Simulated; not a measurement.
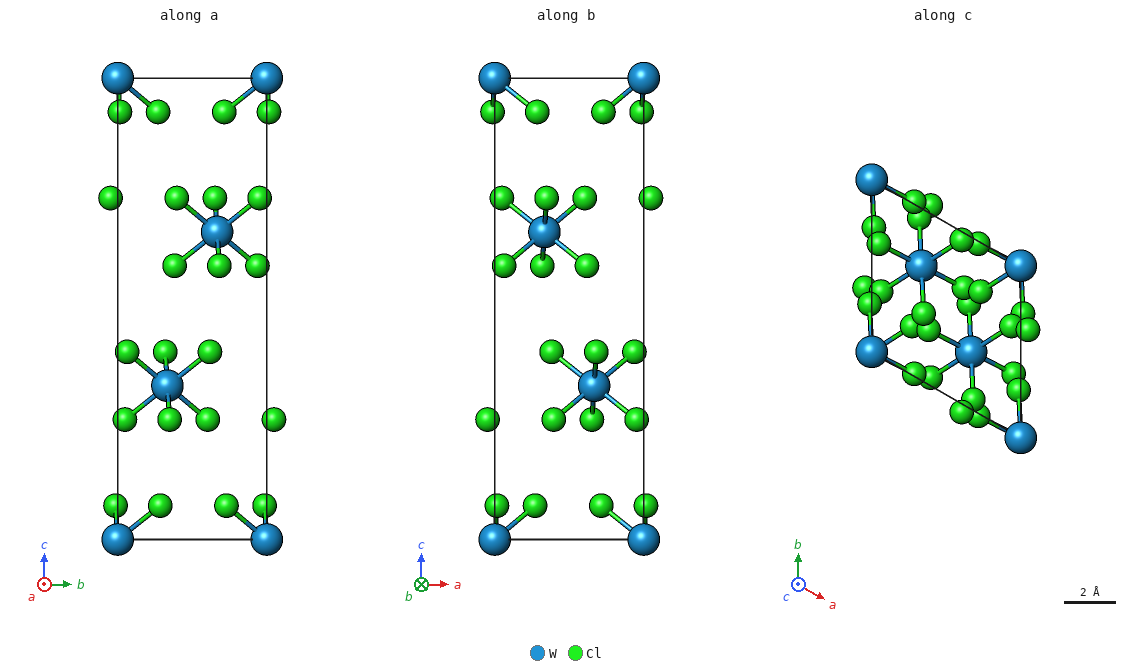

Ball-and-stick drawing of the structure, looking along the a axis, along the b axis and along the c axis. The conventional unit cell is outlined; an atom on or near a face, edge or corner is repeated at each equivalent position.

The composition is WCl6.

Q: To which atoms is each Cl bonded?

A: Each Cl has one W at about 2.3 Å.

Q: How many neighbours does W have, and of what kind?

A: Six Cl in an octahedral arrangement at about 2.3 Å.

Q: Describe the connectivity.

A: The bonds build separate WCl6 groups.

The structure comes from a structure listed in the Materials Project. It is drawn as it came out of a relaxation with DFT PBE, scalar-relativistic, plane waves, PAW.

Timing: the PBE cell relaxation behind this (7 atoms in its input) took 71 s (wall time) on one thread of Arm Neoverse N1, with a peak memory of 0.6 GiB. The host was shared with other jobs. The program was a development build.
